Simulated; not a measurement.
Here is a crystal structure:

```
CELL_PARAMETERS angstrom
4.00823 0.00000 0.00000
-2.00412 3.47123 0.00000
0.00000 0.00000 16.86692
ATOMIC_POSITIONS crystal
In 0.00000 0.00000 0.58231
In 0.00000 0.00000 0.41769
In 0.33333 0.66667 0.91770
In 0.33333 0.66667 0.08230
Se 0.66667 0.33333 0.84194
Se 0.66667 0.33333 0.15806
Se 0.33333 0.66667 0.65805
Se 0.33333 0.66667 0.34195
```

### Say what kind of structure these coordinates give.

The material is InSe. The atoms follow space group P-6m2 (No. 187); the Bravais lattice is primitive hexagonal. Content of the cell: 4 In, 4 Se (Z = 4). Each In atom has three Se and one In in a distorted tetrahedral arrangement (2.64 Å to Se, 2.78 Å to In) around it. Se bonds to three In in a trigonal pyramidal arrangement at 2.64 Å. The contacts within bonding distance build InSe layers parallel to (001).

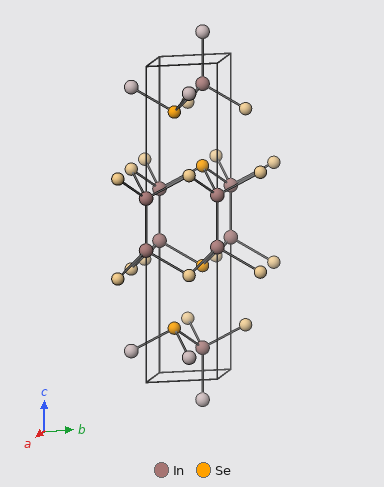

Shown here is a ball-and-stick view of the crystal, taken slightly off an axis. Thin lines show the conventional unit cell, with boundary atoms drawn in all their periodic places. Outside the box, the atoms bonded to those within are drawn, in fainter colours.

Its origin is a structure listed in the Materials Project. Earlier steps of the study, as a rule a relaxation of our own, may have changed the cell and positions, so they can lie some per cent off the listed ones. It went into a calculation with the program.

The PBEsol single point behind this (8 atoms in its input) took 13 s (wall time) on 2 threads of AMD EPYC 9R45 (Zen 5), with a peak memory of 0.81 GiB. Launch command: `dft run input.yaml --threads 2 --pin off --max-ram 5120MiB --backend cpu --events-out ev --progress --plain --runs-dir out`. The host was shared, and the program was a development build.
